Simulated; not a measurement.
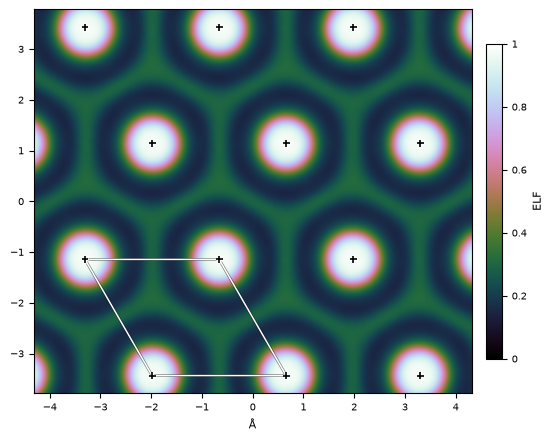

The electron localisation function on a plane through atoms (crosses mark nuclei in the plane).

Theory: DFT, PBE, PAW with the program's default frozen-core files, scalar-relativistic.

Candidates:
A. SiNi3, a = 3.54 Å, b = 3.54 Å, c = 3.54 Å, α = 90.00°, β = 90.00°, γ = 90.00°. Space group Pm-3m; computed pressure about −5 GPa in this cell; spin-polarised.
B. Co, a = 2.64 Å, b = 2.64 Å, c = 4.32 Å, α = 90.00°, β = 90.00°, γ = 120.00°. Space group P-3m1; a structure from a database of computed crystals, not necessarily the ambient phase; computed pressure about −33 GPa in this cell; computed without spin polarisation.
C. TiFe, a = 2.76 Å, b = 2.76 Å, c = 2.76 Å, α = 90.00°, β = 90.00°, γ = 90.00°. Space group Pm-3m; computed pressure about 58 GPa in this cell; computed without spin polarisation.

> Which system is this?

Candidate B: Co on the (001) plane of the conventional cell, which holds Co. Co–Co (2.64 Å): the ELF is about 0.30 at the midpoint; no localised pair shows between them.

Cost: 3 timed runs behind this (inputs of 2 to 4 atoms) took 1.8 to 6.1 s of wall time each, on 1 to 2 threads of various Arm Neoverse and Intel Xeon processors. The hosts were shared with other jobs. The program was a development build.
